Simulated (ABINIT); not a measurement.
Run report: ZnO, positron calculation (part 2 of 2)

Continued. System: ZnO (4 atoms in the cell). Method: Kohn-Sham DFT of a periodic cell, PBEsol, JTH PAW PBE v2.0, no spin polarisation (ABINIT 10.8.3); cutoff 489.81 eV, 6×6×4 k-mesh, fermi-dirac of 0.05 eV. The structure derives from an entry of the Crystallography Open Database.

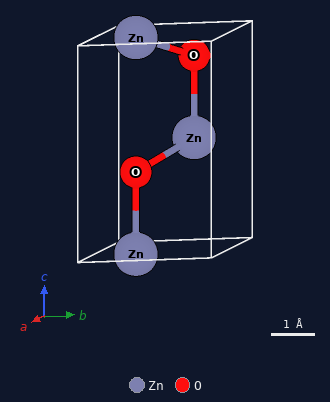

*The structure (ball-and-stick view of the cell of the calculation, seen slightly off an axis).*

### Output, continued
```
 cartesian forces (eV/Angstrom) at end:
    1      0.00000000000000     0.00000000000000    -0.06432036738130
    2     -0.00000000000000    -0.00000000000000    -0.06432036738130
    3     -0.00000000000000    -0.00000000000000     0.06432036738130
    4     -0.00000000000000    -0.00000000000000     0.06432036738130
 frms,max,avg= 3.7135381E-02 6.4320367E-02   0.000E+00  0.000E+00  1.458E-03 e/A
 length scales=  6.140302218721  6.140302218721  9.837364301173 bohr
              =  3.249308000000  3.249308000000  5.205709000000 angstroms
 Fermi (or HOMO) energy (hartree) =   0.23258   Average Vxc (hartree)=  -0.38539
 Eigenvalues (hartree) for nkpt=  21  k points:
 kpt#   1, nband= 22, wtk=  0.00694, kpt=  0.0000  0.0000  0.0000 (reduced coord)
  -0.44385   -0.41620    0.00913    0.00913    0.00968    0.01055    0.01634    0.01634
   0.05271    0.05271    0.06078    0.06078    0.07068    0.18911    0.18911    0.21648
   0.21923    0.21923    0.24404    0.40628    0.51820    0.68636
      occupation numbers for kpt#   1
   2.00000    2.00000    2.00000    2.00000    2.00000    2.00000    2.00000    2.00000
   2.00000    2.00000    2.00000    2.00000    2.00000    2.00000    2.00000    1.99969
   1.99860    1.99860    0.00390    0.00000    0.00000    0.00000
 prteigrs : prtvol=0 or 1, do not print more k-points.

--- !EnergyTerms
iteration_state     : {dtset: 1, }
comment             : Components of total free energy in Hartree
kinetic             :  2.83341616171365E+01
hartree             :  4.03018445206633E+01
xc                  : -9.25786658458445E+00
Ewald energy        : -1.08873348688041E+02
psp_core            :  2.87758457173554E+00
local_psp           : -1.49000774361632E+02
PAW spherical_terms :  3.47691560212347E+01
internal            : -1.60849242903487E+02
'-kT*entropy'       : -8.08730910570802E-07
total_energy        : -1.60849243712218E+02
total_energy_eV     : -4.37693089802710E+03
...

--- !EnergyTermsDC
iteration_state     : {dtset: 1, }
comment             : '"Double-counting" decomposition of free energy'
band_energy         :  7.31612649103221E-01
Ewald energy        : -1.08873348688041E+02
psp_core            :  2.87758457173554E+00
xc_dc               : -3.77495630963173E+01
PAW spherical_terms : -1.78355274723931E+01
internal            : -1.60849242035912E+02
'-kT*entropy'       : -8.08730910570802E-07
total_energy_dc     : -1.60849242844643E+02
total_energy_dc_eV  : -4.37693087441919E+03
...

--- !EnergyTermsWithPAWCore
iteration_state     : {dtset: 1, }
comment             : 'Components of total free energy, including PAW core contributions'
Total energy        : -3.73941124159944E+03
Total energy DC     : -3.73941124073186E+03
Total energy (eV)   : -1.01754563627726E+05
Total energy DC (eV): -1.01754563604118E+05
...

 Cartesian components of stress tensor (hartree/bohr^3)
  sigma(1 1)=  1.53319292E-04  sigma(3 2)=  0.00000000E+00
  sigma(2 2)=  1.53319292E-04  sigma(3 1)=  0.00000000E+00
  sigma(3 3)=  9.53086661E-05  sigma(2 1)=  0.00000000E+00

-Cartesian components of stress tensor (GPa)         [Pressure= -3.9419E+00 GPa]
- sigma(1 1)=  4.51080932E+00  sigma(3 2)=  0.00000000E+00
- sigma(2 2)=  4.51080931E+00  sigma(3 1)=  0.00000000E+00
- sigma(3 3)=  2.80407777E+00  sigma(2 1)=  0.00000000E+00

================================================================================
== DATASET  2 ==================================================================

--- !DatasetInfo
iteration_state: {dtset: 2, }
dimensions: {natom: 4, nkpt: 1, mband: 1, nsppol: 1, nspinor: 1, nspden: 1, mpw: 583, }
cutoff_energies: {ecut:  18.0, pawecutdg:  36.0, }
electrons: {nelect:   1.00000000E+00, charge:   0.00000000E+00, occopt:   2.00000000E+00, tsmear:   1.00000000E-02, }
meta: {optdriver: 0, ionmov: 0, optcell: 0, iscf: 17, paral_kgb: 0, }
...

 mkfilename : getden/=0, take file _DEN from output of DATASET   1.

 Real(R)+Recip(G) space primitive vectors, cartesian coordinates (Bohr,Bohr^-1):
 R(1)=  6.1403022  0.0000000  0.0000000  G(1)=  0.1628584  0.0940264  0.0000000
 R(2)= -3.0701511  5.3176577  0.0000000  G(2)=  0.0000000  0.1880527  0.0000000
 R(3)=  0.0000000  0.0000000  9.8373643  G(3)=  0.0000000  0.0000000  0.1016532
 Unit cell volume ucvol=  3.2120987E+02 bohr^3
 Angles (23,13,12)=  9.00000000E+01  9.00000000E+01  1.20000000E+02 degrees

 Coarse grid specifications (used for wave-functions):

 getcut: wavevector=  0.0000  0.0000  0.0000  ngfft=  24  24  40
         ecut(hartree)=     18.000   => boxcut(ratio)=   2.04654

 Fine grid specifications (used for densities):

 getcut: wavevector=  0.0000  0.0000  0.0000  ngfft=  36  36  54
         ecut(hartree)=     36.000   => boxcut(ratio)=   2.03235

--- Pseudopotential description ------------------------------------------------
- pspini: atom type   1  psp file is ./Zn.GGA_PBE-JTH.xml
 Pseudopotential format is: paw10
 basis_size (lnmax)=  6 (lmn_size= 18), orbitals=   0   0   1   1   2   2
 Spheres core radius: rc_sph= 2.30769763
 Shapefunction is SIN type: shapef(r)=[sin(pi*r/rshp)/(pi*r/rshp)]**2
 Radius for shape functions =  1.80965103
 Compensation charge density is not taken into account in XC energy/potential

- pspini: atom type   2  psp file is ./O.GGA_PBE-JTH.xml
 Pseudopotential format is: paw10
 basis_size (lnmax)=  4 (lmn_size=  8), orbitals=   0   0   1   1
 Spheres core radius: rc_sph= 1.41465230
 Shapefunction is SIN type: shapef(r)=[sin(pi*r/rshp)/(pi*r/rshp)]**2
 Radius for shape functions =  1.20231231
 Compensation charge density is not taken into account in XC energy/potential

--------------------------------------------------------------------------------

================================================================================

--- !BeginCycle
iteration_state: {dtset: 2, }
solver: {iscf: 17, nstep: 80, nline: 4, wfoptalg: 10, }
tolerances: {toldfe: 1.00E-09, }
...

     iter   Etot(hartree)      deltaE(h)  residm     nres2
 ETOT  1  -160.75254232544    -1.608E+02 1.329E+02 2.135E+00
 ETOT  2  -161.04429267796    -2.918E-01 8.474E+01 1.639E-01
 ETOT  3  -161.13953204143    -9.524E-02 4.954E+00 4.923E-02
 ETOT  4  -161.19976177563    -6.023E-02 3.858E+01 1.057E-01
 ETOT  5  -161.23434159527    -3.458E-02 1.150E+00 8.799E-02
 ETOT  6  -161.25189702846    -1.756E-02 1.055E+01 3.448E-01
 ETOT  7  -161.26109534860    -9.198E-03 3.171E-01 6.884E-02
 ETOT  8  -161.26587740305    -4.782E-03 2.851E+00 6.130E-02
 ETOT  9  -161.26850065929    -2.623E-03 9.667E-02 8.852E-02
 ETOT 10  -161.26993513287    -1.434E-03 8.570E-01 1.453E-02
 ETOT 11  -161.27075194528    -8.168E-04 3.090E-02 1.638E-03
 ETOT 12  -161.27121138448    -4.594E-04 2.733E-01 9.898E-04
 ETOT 13  -161.27147370356    -2.623E-04 1.010E-02 1.060E-03
 ETOT 14  -161.27162411740    -1.504E-04 8.946E-02 8.977E-05
 ETOT 15  -161.27171051466    -8.640E-05 3.341E-03 2.436E-04
 ETOT 16  -161.27176034303    -4.983E-05 2.966E-02 3.244E-04
 ETOT 17  -161.27178916720    -2.882E-05 1.115E-03 1.733E-05
 ETOT 18  -161.27180582302    -1.666E-05 9.925E-03 7.961E-05
 ETOT 19  -161.27181549826    -9.675E-06 3.751E-04 4.654E-05
 ETOT 20  -161.27182112290    -5.625E-06 3.350E-03 5.541E-05
 ETOT 21  -161.27182440060    -3.278E-06 1.272E-04 5.216E-05
 ETOT 22  -161.27182631358    -1.913E-06 1.141E-03 4.987E-05
 ETOT 23  -161.27182744111    -1.128E-06 4.354E-05 5.085E-06
 ETOT 24  -161.27182810233    -6.612E-07 3.920E-04 5.517E-06
 ETOT 25  -161.27182848880    -3.865E-07 1.504E-05 3.673E-06
 ETOT 26  -161.27182871624    -2.274E-07 1.361E-04 1.499E-08
 ETOT 27  -161.27182885076    -1.345E-07 5.254E-06 8.548E-09
 ETOT 28  -161.27182893080    -8.004E-08 4.781E-05 6.352E-09
 ETOT 29  -161.27182897840    -4.760E-08 1.857E-06 2.133E-09
 ETOT 30  -161.27182900684    -2.844E-08 1.701E-05 6.298E-12
 ETOT 31  -161.27182902386    -1.703E-08 6.651E-07 2.325E-11
 ETOT 32  -161.27182903410    -1.024E-08 6.132E-06 1.176E-11
 ETOT 33  -161.27182904027    -6.172E-09 2.416E-07 7.698E-12
 ETOT 34  -161.27182904402    -3.749E-09 2.244E-06 3.288E-10
 ETOT 35  -161.27182904629    -2.273E-09 8.909E-08 3.651E-10
 ETOT 36  -161.27182904768    -1.390E-09 8.334E-07 6.818E-10
 ETOT 37  -161.27182904853    -8.480E-10 3.336E-08 5.213E-10
 ETOT 38  -161.27182904905    -5.170E-10 3.144E-07 1.328E-10

 At SCF step   38, etot is converged :
  for the second time, diff in etot=  5.170E-10 < toldfe=  1.000E-09

--- !ResultsGS
iteration_state: {dtset: 2, }
comment   : Summary of ground state results
lattice_vectors:
- [  6.1403022,   0.0000000,   0.0000000, ]
- [ -3.0701511,   5.3176577,   0.0000000, ]
- [  0.0000000,   0.0000000,   9.8373643, ]
lattice_lengths: [   6.14030,    6.14030,    9.83736, ]
lattice_angles: [ 90.000,  90.000, 120.000, ] # degrees, (23, 13, 12)
lattice_volume:   3.2120987E+02
convergence: {deltae: -5.170E-10, res2:  1.328E-10, residm:  3.144E-07, diffor:  0.000E+00, }
etotal    :  -1.61271829E+02
entropy   :   0.00000000E+00
fermie    :  -4.22592441E-01
cartesian_stress_tensor: null
pressure_GPa: null
xred      :
- [  6.6667E-01,   3.3333E-01,   0.0000E+00, Zn]
- [  3.3333E-01,   6.6667E-01,   5.0000E-01, Zn]
- [  3.3333E-01,   6.6667E-01,   8.7901E-01,  O]
- [  6.6667E-01,   3.3333E-01,   3.7901E-01,  O]
cartesian_forces: null
force_length_stats: {min: null, max: null, mean: null, }
...

 Integrated electronic density in atomic spheres:
 ------------------------------------------------
 Atom  Sphere_radius  Integrated_density
    1        2.30770          0.06256910
    2        2.30770          0.06256910
    3        1.41465          0.01278994
    4        1.41465          0.01278994

--------------------------------------------------------------------------------
 Results for electron-positron annihilation:

2 computations of positron lifetime have been performed (with different enhancement factors).

########## Lifetime computation 1

 # Zero-positron density limit of Arponen and Pajanne provided by Boronski & Nieminen
   + GGA corrections
   Ref.: Boronski and R.M. Nieminen, Phys. Rev. B 34, 3820 (1986)
         B. Barbiellini, M.J. Puska, T. Torsti and R.M.Nieminen, Phys. Rev. B 51, 7341 (1995)
 # Enhancement factor of Boronski & Nieminen
   Ref.: Boronski and R.M. Nieminen, Phys. Rev. B 34, 3820 (1986)

 Positron lifetime                         (ps)   =  1.99210692E+02
 Positron lifetime with IPM for core elec. (ps)   =  2.01565422E+02
 Annihilation rate                         (ns-1) =  5.01981089E+00
 Annihilation rate with IPM for core elec. (ns-1) =  4.96116839E+00

 Annihilation rate core/valence decomposition:
   Core    contribution to ann.rate          (ns-1) =  3.66482228E-01
   Valence contribution to ann.rate          (ns-1) =  4.65332866E+00
   Core    contribution to ann.rate with IPM (ns-1) =  2.99752934E-01
   Valence contribution to ann.rate with IPM (ns-1) =  4.66141546E+00

 Annihilation rate PAW decomposition:
   Plane-wave contribution to ann.rate          (ns-1) =  4.62570945E+00
   Plane-wave valence contribution to ann.rate  (ns-1) =  4.59228268E+00
   On-site core contribution to ann.rate        (ns-1) =  3.33055465E-01
   On-site valence contribution to ann.rate     (ns-1) =  6.10459746E-02
   Plane-wave contribution to ann.rate with IPM (ns-1) =  4.60701441E+00
   Plane-wave core contrb. to ann.rate with IPM (ns-1) =  1.16716056E-02

########## Lifetime computation 2

 # Zero-positron density limit of Arponen and Pajanne provided by Boronski & Nieminen
   + GGA corrections
   Ref.: Boronski and R.M. Nieminen, Phys. Rev. B 34, 3820 (1986)
         B. Barbiellini, M.J. Puska, T. Torsti and R.M.Nieminen, Phys. Rev. B 51, 7341 (1995)
 # Enhancement factor of Boronski & Nieminen IN THE RPA LIMIT
   Ref.: Boronski and R.M. Nieminen, Phys. Rev. B 34, 3820 (1986)

 Positron lifetime                         (ps)   =  1.79844514E+02
 Positron lifetime with IPM for core elec. (ps)   =  1.81756223E+02
 Annihilation rate                         (ns-1) =  5.56035866E+00
 Annihilation rate with IPM for core elec. (ns-1) =  5.50187489E+00

 Annihilation rate core/valence decomposition:
   Core    contribution to ann.rate          (ns-1) =  3.67240008E-01
   Valence contribution to ann.rate          (ns-1) =  5.19311865E+00
   Core    contribution to ann.rate with IPM (ns-1) =  2.99752934E-01
   Valence contribution to ann.rate with IPM (ns-1) =  5.20212196E+00

 Annihilation rate PAW decomposition:
   Plane-wave contribution to ann.rate          (ns-1) =  5.16643743E+00
   Plane-wave valence contribution to ann.rate  (ns-1) =  5.13227264E+00
   On-site core contribution to ann.rate        (ns-1) =  3.33075218E-01
   On-site valence contribution to ann.rate     (ns-1) =  6.08460081E-02
   Plane-wave contribution to ann.rate with IPM (ns-1) =  5.14789378E+00
   Plane-wave core contrb. to ann.rate with IPM (ns-1) =  1.16716056E-02

      (*) IPM=Independent particle Model

================================================================================

 ----iterations are completed or convergence reached----

 Mean square residual over all n,k,spin=   31.436E-08; max=  31.436E-08
 reduced coordinates (array xred) for    4 atoms
       0.666666666667      0.333333333333      0.000000000000
       0.333333333333      0.666666666667      0.500000000000
       0.333333333333      0.666666666667      0.879010000000
       0.666666666667      0.333333333333      0.379010000000
 rms dE/dt=  0.0000E+00; max dE/dt=  0.0000E+00; dE/dt below (all hartree)
    1       0.000000000000      0.000000000000      0.000000000000
    2       0.000000000000      0.000000000000      0.000000000000
    3       0.000000000000      0.000000000000      0.000000000000
    4       0.000000000000      0.000000000000      0.000000000000

 cartesian coordinates (angstrom) at end:
    1      1.62465400000000     0.93799442425686     0.00000000000000
    2     -0.00000000000000     1.87598884851371     2.60285450000000
    3     -0.00000000000000     1.87598884851371     4.57587026809000
    4      1.62465400000000     0.93799442425686     1.97301576809000
 length scales=  6.140302218721  6.140302218721  9.837364301173 bohr
              =  3.249308000000  3.249308000000  5.205709000000 angstroms
 Fermi (or HOMO) energy (hartree) =  -0.42259   Average Vxc (hartree)=  -0.29390
 Eigenvalues (hartree) for nkpt=   1  k points:
 kpt#   1, nband=  1, wtk=  1.00000, kpt=  0.0000  0.0000  0.0000 (reduced coord)
  -0.42259

--- !EnergyTerms
iteration_state     : {dtset: 2, }
comment             : Components of total free energy in Hartree
kinetic             :  1.16349041217465E-01
local_psp           : -1.02055663069147E+00
PAW spherical_terms :  5.13025670764731E-02
positronic          : -8.52905022397508E-01
electronic          : -1.60849242844643E+02
electron_positron_interaction:  4.30318742265214E-01
total_energy        : -1.61271829124776E+02
total_energy_eV     : -4.38843003291012E+03
...

--- !EnergyTermsDC
iteration_state     : {dtset: 2, }
comment             : '"Double-counting" decomposition of free energy'
band_energy         : -4.22592440873317E-01
PAW spherical_terms :  0.00000000000000E+00
electron_positron_dc: -4.30312505798508E-01
positronic          : -8.52904946671814E-01
electronic          : -1.60849242844643E+02
electron_positron_interaction:  4.30318742265214E-01
total_energy_dc     : -1.61271829049050E+02
total_energy_dc_eV  : -4.38843003084952E+03
...

== END DATASET(S) ==============================================================
================================================================================

 -outvars: echo values of variables after computation  --------
            acell      6.1403022187E+00  6.1403022187E+00  9.8373643012E+00 Bohr
           etotal1    -1.6084924284E+02
           etotal2    -1.6127182905E+02
            fcart1     3.5081598622E-28  2.0254370407E-28 -1.2508319967E-03
                      -3.5081598622E-28 -2.0254370407E-28 -1.2508319967E-03
                      -0.0000000000E+00 -0.0000000000E+00  1.2508319967E-03
                      -0.0000000000E+00 -0.0000000000E+00  1.2508319967E-03
            fcart2     9.9999999999E+99  9.9999999999E+99  9.9999999999E+99
                       9.9999999999E+99  9.9999999999E+99  9.9999999999E+99
                       9.9999999999E+99  9.9999999999E+99  9.9999999999E+99
                       9.9999999999E+99  9.9999999999E+99  9.9999999999E+99
            rprim      1.0000000000E+00  0.0000000000E+00  0.0000000000E+00
                      -5.0000000000E-01  8.6602540380E-01  0.0000000000E+00
                       0.0000000000E+00  0.0000000000E+00  1.0000000000E+00
           strten1     1.5331929234E-04  1.5331929201E-04  9.5308666094E-05
                       0.0000000000E+00  0.0000000000E+00  0.0000000000E+00
           strten2     9.9999999999E+99  9.9999999999E+99  9.9999999999E+99
                       9.9999999999E+99  9.9999999999E+99  9.9999999999E+99
           xangst      1.6246540000E+00  9.3799442426E-01  0.0000000000E+00
                      -6.0124275928E-17  1.8759888485E+00  2.6028545000E+00
                      -6.0124275928E-17  1.8759888485E+00  4.5758702681E+00
                       1.6246540000E+00  9.3799442426E-01  1.9730157681E+00
             xred      6.6666666667E-01  3.3333333333E-01  0.0000000000E+00
                       3.3333333333E-01  6.6666666667E-01  5.0000000000E-01
                       3.3333333333E-01  6.6666666667E-01  8.7901000000E-01
                       6.6666666667E-01  3.3333333333E-01  3.7901000000E-01
 Calculation completed.
```

The run was set up as follows.

### Input file
```
# Datasets
ndtset 2

# Pseudopotentials
pp_dirpath "./"
pseudos "Zn.GGA_PBE-JTH.xml, O.GGA_PBE-JTH.xml"

# Structure
acell 3.249308 3.249308 5.205709 Angstrom
rprim
     1.0000000000     0.0000000000     0.0000000000
    -0.5000000000     0.8660254038     0.0000000000
     0.0000000000     0.0000000000     1.0000000000
ntypat 2
znucl 30 8
natom 4
typat 1 1 2 2
xred
            2/3            1/3            0.0
            1/3            2/3            1/2
            1/3            2/3   0.8790100000
            2/3            1/3   0.3790100000

# Plane-wave basis
ecut 489.804952 eV
pawecutdg 36.0

# Exchange and correlation
ixc -116133

# SCF cycle
nstep 80

# Output
iomode 3
prteig 0
prtebands 0
prtwf 0

# Dataset 1: electrons
kptopt1 1
ngkpt1 6 6 4
nshiftk1 1
shiftk1 0.0 0.0 0.0
nband1 22
occopt1 3
tsmear1 0.05 eV
tolvrs1 1.0e-10
prtden1 1

# Dataset 2: positron in the electrons' density
positron2 1
ixcpositron2 3
getden2 1
kptopt2 0
nkpt2 1
kpt2 0.0 0.0 0.0
nband2 1
occopt2 2
occ2 1.0
posocc2 1.0
toldfe2 1.0e-9
optforces2 0
optstress2 0
prtden2 0
```

Command:
```bash
abinit run.abi > log 2>&1
```

### Results in brief

| quantity | value |
| --- | --- |
| outcome | converged |
| space group (tolerance 0.01 Å) | P6₃mc (186) |
| electrons treated | 36 |
| free energy | −4376.9309 eV |
| positron lifetime (one of the program's estimates) | 179.8 ps |
| Fermi energy | 6.329 eV |
| gap on the k-point mesh | 0.68 eV |
| pressure | −3.94 GPa |
| largest force (length of the vector) | 0.064 eV/Å |
| hardware | 1 thread of Arm Neoverse V2, 24 GiB of memory available, shared host |

### Remarks

Points of doubt noted for this run: PAW basis incomplete for positron.
